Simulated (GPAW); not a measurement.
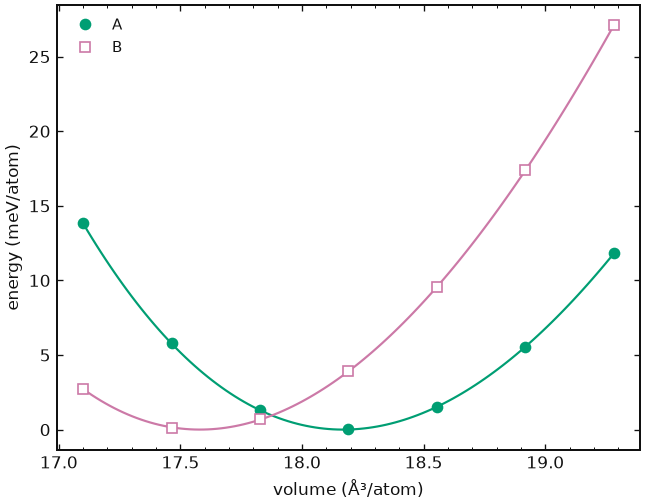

Plotted: energy against volume, with one curve for each functional, for Ga (space group P2_1/m). The labels are replaced by letters. In alphabetical order the cases are: LDA; PBEsol.

How it was computed, with GPAW 26.7.0: PAW DFT in plane waves, on a grid or in atomic orbitals, no spin polarisation; energies at scaled volumes of the given cell, shape and fractions fixed, counted from the fit's minimum, third-order Birch-Murnaghan fit. All runs: no spin polarisation.

occupations Fermi–Dirac; smearing width 0.05 eV; wave cutoff 600 eV.

> Which letter stands for which functional?

A: PBEsol; B: LDA.

Limits of the calculation: the atomic fractions, and in a volume scan the shape, are frozen while scaling, which makes layered, chain and framework solids too stiff.

Wall time of the runs with 2 atoms in the input: LDA equation of state, 2.3 min; PBEsol equation of state, 3.8 min. They ran on one thread of Arm Neoverse V2. Each time covers all that its run computed. The hosts were shared with other jobs.
